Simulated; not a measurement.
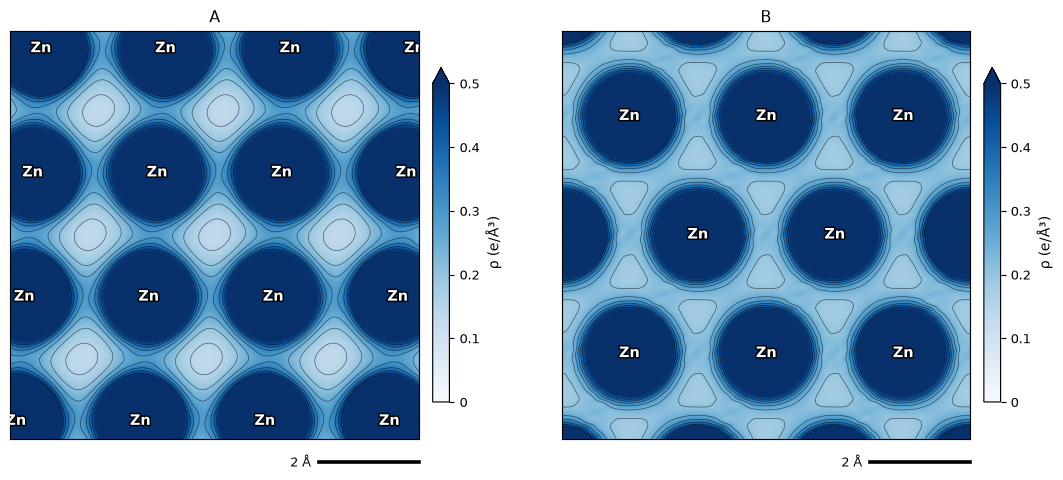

Zn. The valence charge density (pseudo) of two cells that differ in size and shape, on the (100) plane of each (indices in the axes of the calculation cell), at one length scale and on one colour scale: A has 15.2 Å³ an atom and B 14.4.

These are results of DFT PBE, scalar-relativistic, plane waves, PAW, not measurements.

In a PAW calculation such maps are meaningful between the atoms, not at the nuclei.

Q: What changes from the larger cell to the smaller?

A: From the larger cell to the smaller, the shortest Zn–Zn contact goes from 2.48 to 2.73 Å, and the density at its midpoint from 0.29 to 0.22 e/Å³; the pressure goes from 13 to 4.3 GPa.

Of two timed runs behind this (PBE single point), the shorter needed 4.4 s of wall time and the longer 13 s, on one thread of Arm Neoverse V2. The hosts were shared, and the program was a development build.
